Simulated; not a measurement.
Cell and atoms:

```
CELL_PARAMETERS angstrom
6.45942 0.00000 0.00000
-3.22971 5.59402 0.00000
0.00000 0.00000 3.30015
ATOMIC_POSITIONS crystal
O 0.00000 0.50000 0.00000
La 0.33333 0.66667 0.49969
La 0.66667 0.33333 0.50031
O 0.50000 0.50000 0.00000
O 0.50000 0.00000 0.00000
```

Before looking at a picture, describe the arrangement of atoms.

Answer. The material is La₂O₃. Within 0.01 Å the space group is P6/mmm (No. 191), primitive hexagonal. In the cell are 2 La, 3 O, which makes 1 formula unit. Each O has four La in a distorted square planar arrangement at 2.49 Å. About every La there are six O in a trigonal prismatic arrangement at 2.49 Å. The bonds build a three-dimensional framework.

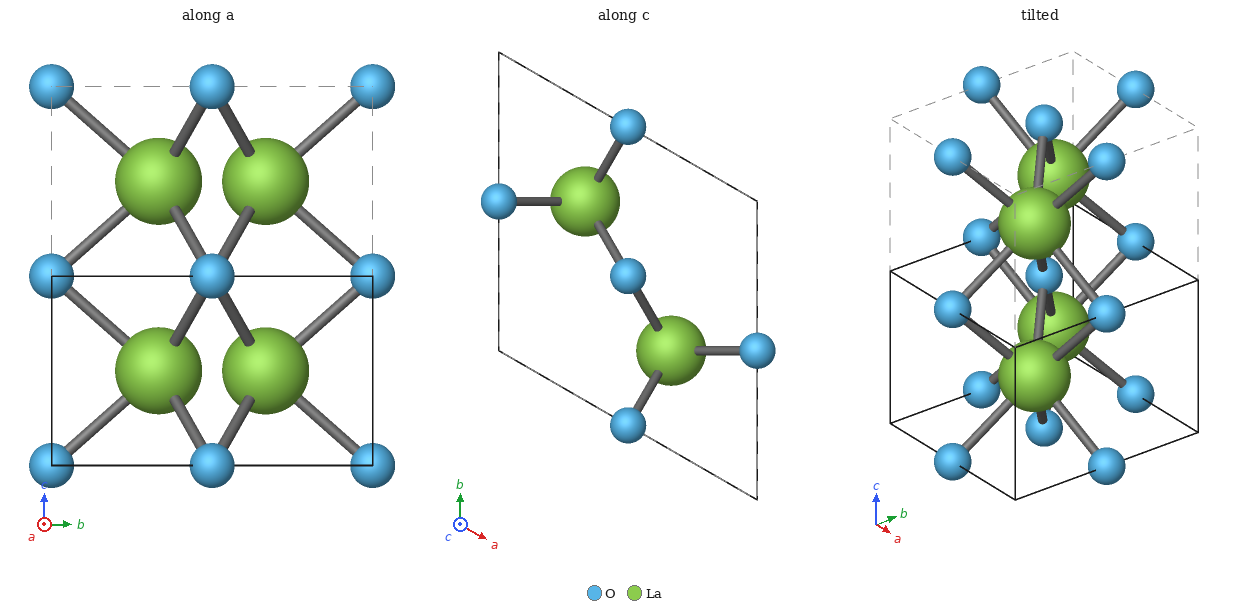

An orthographic ball-and-stick view of the structure, along the a axis, along the c axis and slightly off an axis. The picture spans 1×1×2 cells, one unit cell being drawn with solid lines. Colours: lanthanum green, oxygen blue.

It goes back to a structure based on an entry of the Crystallography Open Database. It was relaxed at fixed volume with DFT r2SCAN, scalar-relativistic, plane waves, PAW.

Timing: the r2SCAN fixed-volume relaxation behind this (5 atoms in its input) took 13 s of wall time on 4 threads of Intel Xeon at 2.8 GHz (Skylake/Cascade Lake), with a peak memory of 0.78 GiB. The host was shared, so the time is rough. The program was a development build.
